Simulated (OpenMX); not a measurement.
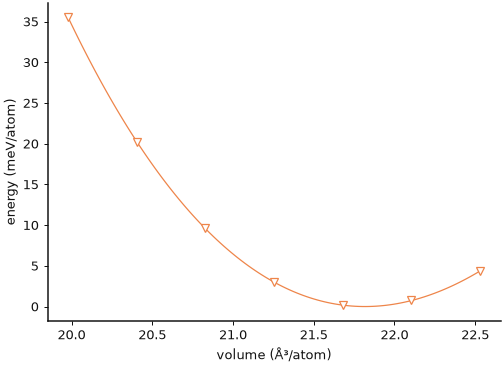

The picture above shows the energy against volume.

How it was computed, with OpenMX 3.8.5: DFT in numerical atomic orbitals with pseudopotentials, no spin polarisation; energies at scaled volumes of the given cell, shape and fractions fixed, counted from the fit's minimum, third-order Birch-Murnaghan fit. Level: LDA.

For which of these solids was it computed?
A. CaSe, Fm-3m (No. 225)
B. TaP, I4_1md (No. 109)
C. BeTe, F-43m (No. 216)

C, BeTe: energy from 0.16 meV/atom to 35.53 meV/atom, V0 21.82 Å³/atom, B0 63.4 GPa. The others give: TaP, energy from 0.17 meV/atom to 92.13 meV/atom, V0 15.19 Å³/atom, B0 231 GPa; CaSe, energy from 0.16 meV/atom to 52.14 meV/atom, V0 24.42 Å³/atom, B0 57 GPa.

For BeTe, limits of the calculation: few d functions beyond semicore.

For TaP, limits of the calculation: the atomic fractions, and in a volume scan the shape, are frozen while scaling, which makes layered, chain and framework solids too stiff.

Time and hardware: 21 of the runs behind this (LDA single point; inputs of 2 to 4 atoms) took 64 s to 11 min of wall time each (median 1.8 min), on one thread of Arm Neoverse V1 or Intel Xeon 6975P-C (Granite Rapids). Launch command of the longest: `openmx TaP.dat -nt 1 > TaP.std`. The hosts were shared with other jobs.
